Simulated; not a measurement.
**Run report: EuZn₂Sb₂, band-structure calculation (part 1 of 2)**

- system: EuZn₂Sb₂ (5 atoms in the cell)
- method: DFT PBE, spin-orbit coupling, plane waves, PAW

The structure derives from a Materials Project entry. Figures and captions count atoms from 1; the log counts them from 0 in places.

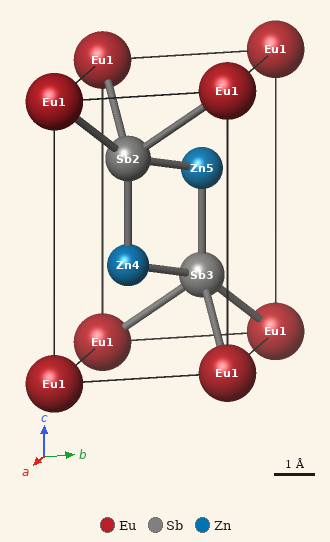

**Figure 1.** The structure as given in the input (ball-and-stick view of the cell of the calculation, seen slightly off an axis; atoms are numbered from 1 in the order of the input). An atom can appear more than once, as a periodic image. Near neighbours in the periodic cell (some may lie outside the picture): Eu has 6 Sb at 3.28 Å; Sb has 3 Eu at 3.28 Å and 4 Zn at 2.73 to 2.80 Å; Zn has 4 Sb at 2.73 to 2.80 Å.

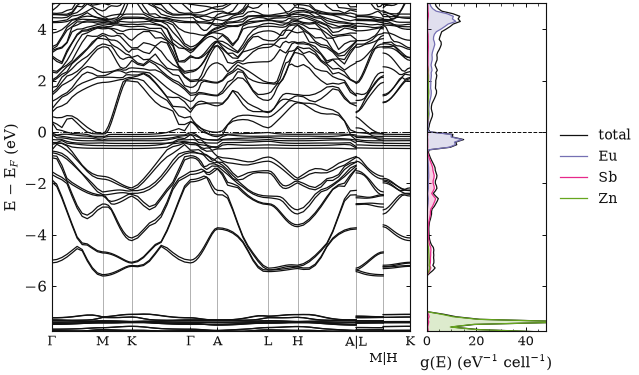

**Figure 2.** Band structure along Γ–M–K–Γ–A–L–H–A|L–M|H–K and density of states (projected on Löwdin-orthogonalised atomic shells), with energies from the Fermi level. Bands cross the Fermi level: a metal at this level of theory.

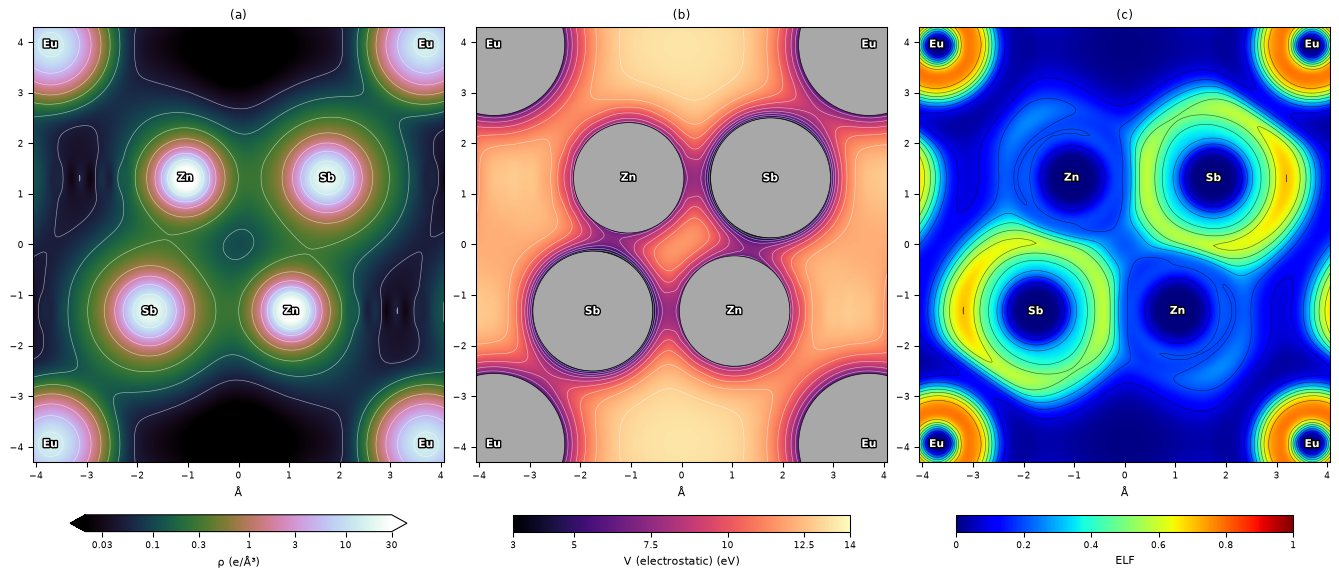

**Figure 3.** (a) valence charge density (pseudo); (b) electrostatic potential energy of an electron; (c) ELF on the (110) plane of the calculation cell. Grey discs, where drawn, cover atomic cores. Zn–Sb (2.73 Å): the density is about 0.33 e/Å³ at the midpoint; the ELF is about 0.55 at the midpoint (no shared electron pair). Eu–Sb (3.28 Å): ρ is about 0.16 e/Å³ halfway; the ELF peaks at about 0.60 in the valence shell of Sb, 1.3 Å from its nucleus, and drops to about 0.10 between the two atoms (no shared electron pair). Zn–Sb (2.80 Å): ρ is about 0.28 e/Å³ halfway; the ELF is about 0.55 at the midpoint; no localised pair between them. Away from the nuclei the density in this plane falls to 0.009 e/Å³ at its lowest. The strong features right at Eu lie inside the PAW spheres (semicore, d or f shells) and say nothing about bonding. Outside the cores the potential energy rises away from the atoms and is highest about 2.8 Å from the nearest atoms; outside the discs it spans about 10 eV, and its zero is arbitrary. The fields are those of the smooth PAW valence density.

The input that produced these results follows, with the program's output.

The input:
```yaml
crystal:
  lattice:
    - [4.5601885936, 0.0, 0.0]
    - [-2.2800942968, 3.9492391681, 0.0]
    - [0.0, 0.0, 7.4216991401]
  atoms:
    - { symbol: Eu, position: [0.0, 0.0, 0.0], spin: 7.02, spin_axis: [0.0, 0.0, 1.0] }
    - { symbol: Sb, position: [0.6666666667, 0.3333333333, 0.7367155655] }
    - { symbol: Sb, position: [0.3333333333, 0.6666666667, 0.2632844345] }
    - { symbol: Zn, position: [0.6666666667, 0.3333333333, 0.3589470415] }
    - { symbol: Zn, position: [0.3333333333, 0.6666666667, 0.6410529585] }
basis:
  ecutwfc: 420
  ecutrho_ratio: 4
kpoints:
  mp_grid: { grid: [8, 8, 4] }
  band_path:
    path:
      - [[0.0, 0.0, 0.0], [0.5, 0.0, 0.0], [0.33333333, 0.33333333, 0.0], [0.0, 0.0, 0.0], [0.0, 0.0, 0.5], [0.5, 0.0, 0.5], [0.33333333, 0.33333333, 0.5], [0.0, 0.0, 0.5]]
      - [[0.5, 0.0, 0.5], [0.5, 0.0, 0.0]]
      - [[0.33333333, 0.33333333, 0.5], [0.33333333, 0.33333333, 0.0]]
    npoints: 10
hamiltonian:
  xc: pbe
scf:
  occupations: { method: gaussian, width: 0.05 }
  lower_state_search: "off"
  n_extra_bands: 45
output:
  forces: true
  stress: true
  eigenvalues: true
  populations: true
  hubbard: { sites: [{ species: Eu, l: f }] }
  dos: { projected: true, de: 0.02, nscf_kmesh: { grid: [12, 12, 6] } }
  bader: false
  write_density: true
  write_potential: true
  elf: true
  volumetric_format: npy
magnetization:
  noncollinear: true
  spin_orbit: true
checkpoint:
  read: start.run
  write: ck
  compress: false
  write_wavefunctions: false
  write_every: 100000
```

Launch command:
```bash
dft run input.yaml --threads 4 --pin off --max-ram 7168MiB --backend cpu --events-out ev --progress --plain --runs-dir out
```

What the program printed:
```
Warning: output.stress: scf.convergence.dr2_threshold = 1e-7 eV (the SCF's general default) is looser than the 5e-10 eV advised for a printed stress (1e-10 eV for each atom of the cell: 5). What an SCF threshold leaves in a stress goes as its square root, and in the free energy as the threshold itself, and one threshold admits the most on a small cell: of the crystals measured, under no hybrid functional and no lock of the moments, on runs that ended without the residual-converged pass, on stresses that held no estimate of that error, the worst erred by over 100 MPa in a component at 1e-7 eV an atom and by under 5 at 1e-10. Set scf.convergence.dr2_threshold to 5e-10 eV or tighter. The threshold is an SCF's pass mark: one that does not reach it within its budget of iterations ends unconverged, or closes short of it on a stop that the run arms, and scf.convergence.dr2_threshold's page says what that costs each kind of run
Eu: projections on atomic orbitals take those of the free atom [Kr 4d10] 4f7 5s2 5p6 5d0 6s2, of charge +0.00 (hamiltonian.pseudopotentials.projection_atoms); the dataset's partial waves leave at most 9.9e-4 of an orbital's norm unspanned inside its sphere
scf.n_extra_bands = 45 over 71 filled bands (N_el = 71.0): the run solves 116 bands
Engine: dft, aarch64-unknown-linux-gnu
Pseudopotentials: kind: paw_fr
Pseudopotential: Eu, paw_fr, valence charge 17, recommended cutoff 420 eV (normal), Eu.paw#standard-fr
Pseudopotential: Sb, paw_fr, valence charge 15, recommended cutoff 420 eV (normal), Sb.paw#standard-fr
Pseudopotential: Zn, paw_fr, valence charge 12, recommended cutoff 420 eV (normal), Zn.paw#standard-fr
Functional definition: PBE
  parameter kappa = 0.804
  parameter beta = 0.06672455060314922
  exchange = pbe_x(kappa = kappa, mu = beta*pi^2/3)
  correlation = pbe_c(beta = beta)
Crystal: 5 atoms, lattice volume = 133.659 Å³
Basis set: ecut = 420 eV, 2635 PW (Γ), exchange–correlation on 64×64×100 points (8 copies of the dense FFT grid, shifted against one another)
Bands: 116, of which v1, the nominal top of the filled ones, is band 71 counted from 1 (70 counted from 0)
Symmetry: 6 space group operations + 6 with time reversal
Magnetic group: BNS 164.89 (UNI 1319), of the structure as read, at distance tolerance 5.1e-5 Å
k-points: 35 of 256 (time reversal used)
Projection manifold: j_resolved (fully-relativistic pseudo-atomic orbitals)
Non-local potential: Eu, projectors of the file, l = 0: 3, l = 1: 4, l = 2: 4, l = 3: 6
Non-local potential: Sb, projectors of the file, l = 0: 2, l = 1: 4, l = 2: 4, l = 3: 4
Non-local potential: Zn, projectors of the file, l = 0: 2, l = 1: 4, l = 2: 6, l = 3: 2
PAW form: soft (Blöchl's): semilocal exchange-correlation on the pseudo side does not see the compensation charge
PAW one-centre angular grid: Eu, 590 points (default); XC on 64 Gauss nodes
PAW one-centre angular grid: Sb, 590 points (default); XC on 96 Gauss nodes
PAW one-centre angular grid: Zn, 590 points (default); XC on 64 Gauss nodes
Initial density: read from a saved state, or passed on in memory by an earlier SCF of this step, an earlier step, the calling program or the single point that the run made first
Stability of the state it starts from, as read at its close in the noncollinear treatment: not read negative (Ritz values of 1 − χ₀K, real part plus size of imaginary part, from 0.97 to 6.1, by its mixing steps under the symmetry group of the SCF that read it)
Starting moments: Σ|m| = 7.02 μB on 1 of 5 sites; this step starts from the density that it was given
Initial wavefunctions: pseudopotential atomic-orbital guess
Functional: x = pbe(κ = 0.804, μ = 0.2195149727645171), c = pbe(β = 0.06672455060314922)
iter 1 solved again at ethr=9.06e-7 eV; its pass at ethr=3.10e-3 eV (dr2=6.43e-4 eV) is discarded
SCF iter   1: F=—  HF=-28390.176954 eV  |F-HF|=—  |Δ(HF+E_count)|=         —  Δρ=1.32e-6  dr2=1.66e-9  dr2_m=2.32e-10  ethr=9.06e-7  |M|=6.91e0 ∫|m|=7.07e0 μB  |m|>n=0.0e0 m-floor=0.0e0 τ_xc=8.0e-4 mc-row=0.0e0  β_m=0.30  ⟨swp⟩=6.8  Hψ=34712  notcnv=0
eigensolver tolerance schedule: the retry pair's looser diagonalisation over-reported the residual by 387075.89 of it (diagonalisation noise at an unbounded share of the residual, at the tolerance the schedule requests for it); recorded, not acted on — ethr = c·dr2/N_el stays at c = 1.0e-1
preconditioner: auto → Kerker (q_TF=auto, 2.455 Å⁻¹)  [metal: Δε(μ)=0.043 eV  Ē_g=12.507 eV  σ=0.050 eV  W_gap=0.43  n_scr=34 (ndim 8)  ℏωp=22.5 eV  f_vac=0.033  D(μ)=2.08/eV (n_scr^D=8)]
spin=Noncollinear: Kerker preconditioning applied to the charge; magnetization (m_x, m_y, m_z) channels mix plain (no charge-response kernel on spin).
SCF iter   2: F=—  HF=-28390.176973 eV  |F-HF|=—  |Δ(HF+E_count)|=   1.97e-5  Δρ=8.97e-7  dr2=9.94e-10  dr2_m=1.70e-10  ethr=2.34e-12  |M|=6.91e0 ∫|m|=7.07e0 μB  |m|>n=0.0e0 m-floor=0.0e0 τ_xc=8.0e-4 mc-row=0.0e0  β_m=0.24  ⟨swp⟩=15.0  Hψ=36285  notcnv=0
SCF iter   3: F=-28390.176973 eV  HF=-28390.176973 eV  |F-HF|=4.37e-11  |Δ(HF+E_count)|=  1.20e-10  Δρ=2.45e-7  dr2=1.12e-10  dr2_m=7.88e-12  ethr=1.40e-12  |M|=6.91e0 ∫|m|=7.07e0 μB  |m|>n=0.0e0 m-floor=0.0e0 τ_xc=8.0e-4 mc-row=0.0e0  ⟨swp⟩=5.0  Hψ=16419  notcnv=0
SCF 1 converged in 3 iterations: F = -28390.176973 eV  dr2 = 1.12e-10
  greatest PAW one-centre occupation: 0.995 electrons in one spin orbital (limit 2), on the Sb atom at site 1 (counted from 0), in its partial waves of l = 2
NSCF: frozen V_eff on 93 k-points
NSCF: frozen V_eff on 100 k-points
SCF converged after 3 iterations
Magnetization: |M| = 6.9111 μB,  M = (-0.0000, -0.0000, +6.9111) μB
Absolute magnetization: 7.0753 μB (∫|m|, with the PAW one-centre terms)
  site 0: m = (-0.0000, +0.0000, +6.7633) μB, |m| = 6.7633 μB  (R = 1.35 Å)
  site 1: m = (+0.0000, +0.0000, -0.0212) μB, |m| = 0.0212 μB  (R = 1.12 Å)
  site 2: m = (-0.0000, +0.0000, -0.0212) μB, |m| = 0.0212 μB  (R = 1.12 Å)
  site 3: m = (+0.0000, +0.0000, +0.0019) μB, |m| = 0.0019 μB  (R = 1.12 Å)
  site 4: m = (+0.0000, -0.0000, +0.0019) μB, |m| = 0.0019 μB  (R = 1.12 Å)
Free energy (F): -28390.176973 eV
Harris-Foulkes:  -28390.176973 eV  (|F-HF|=4.37e-11)
Internal energy: -28390.174373 eV  (E = F + TS)
E sigma→0 (E₀):  -28390.175673 eV
Entropy (-TS):   -0.002601 eV (-0.520 meV/atom)
Fermi energy:    9.768421 eV
```

Run time: the run behind this (5 atoms in its input, 3 SCF iterations) took 6.1 min of wall time on 4 threads of Arm Neoverse V1, with a peak memory of 2.5 GiB. The host was shared with other jobs. The program was a development build.
